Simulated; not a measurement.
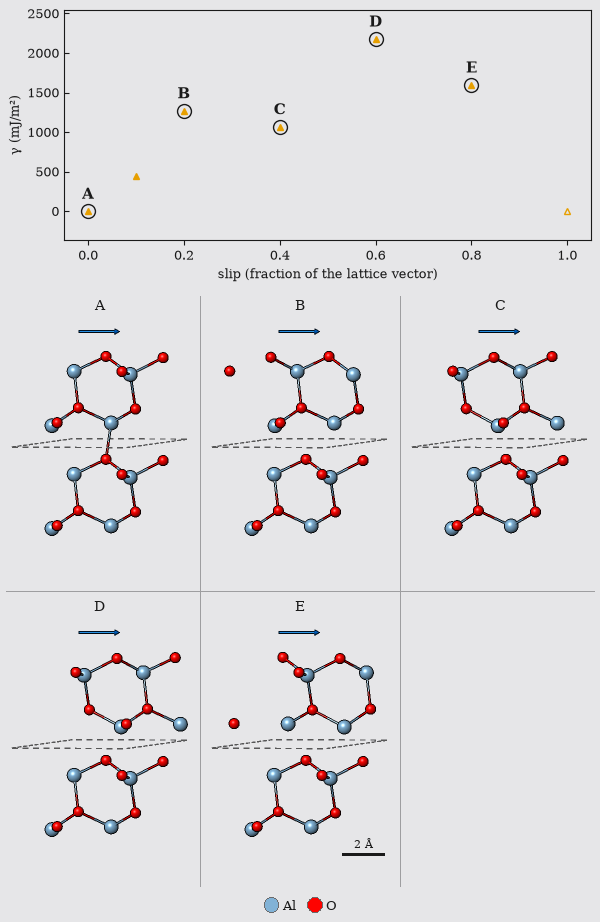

A scan of crystalline Al₂O₃ (Cmc2_1): the crystal above a cut along the (0 0 1) plane of the conventional cell (between a plane of O below and one of Al/O above, 1.70 Å apart) is slid rigidly by fractions of an in-plane lattice vector 5.51 Å long (a generalised stacking fault). One cut stands in each cell, which starts 9.9 Å high; nothing is relaxed, and the dashed outline marks the cut, the arrow on top the direction of slip. The lettered frames are marked on the plot. Hollow markers are points alike by symmetry, not computed again. Style: ball-and-stick. Shown: the layers on both sides of the cut, from the side, nearly along the cut plane.

Theory: DFT r2SCAN, scalar-relativistic, plane waves, PAW. Set-up: plane-wave cutoff 500 eV; k-point mesh 5 × 5 × 3; occupations gaussian; smearing width 0.05 eV; no spin polarisation. Energies (free energies at the smearing named) are counted from the relaxed crystal.

What does the scan show?

The curve starts and ends at zero, since a full lattice vector restores the crystal. Its highest computed point is 2177 mJ/m² at slip 0.60. The points are too sparse to place its extrema closely. Relaxation across the fault would lower the values.

Timing: 6 of the runs behind this (r2SCAN single point; inputs of 20 atoms) needed 43 to 61 s of wall time each (median 43 s), on 2 threads of Arm Neoverse V1. Launch command: `dft run input.yaml --threads 2 --pin off --max-ram 5120MiB --backend cpu --events-out ev --progress --plain --runs-dir out`. The hosts were shared, so the times are rough. The program was a development build.
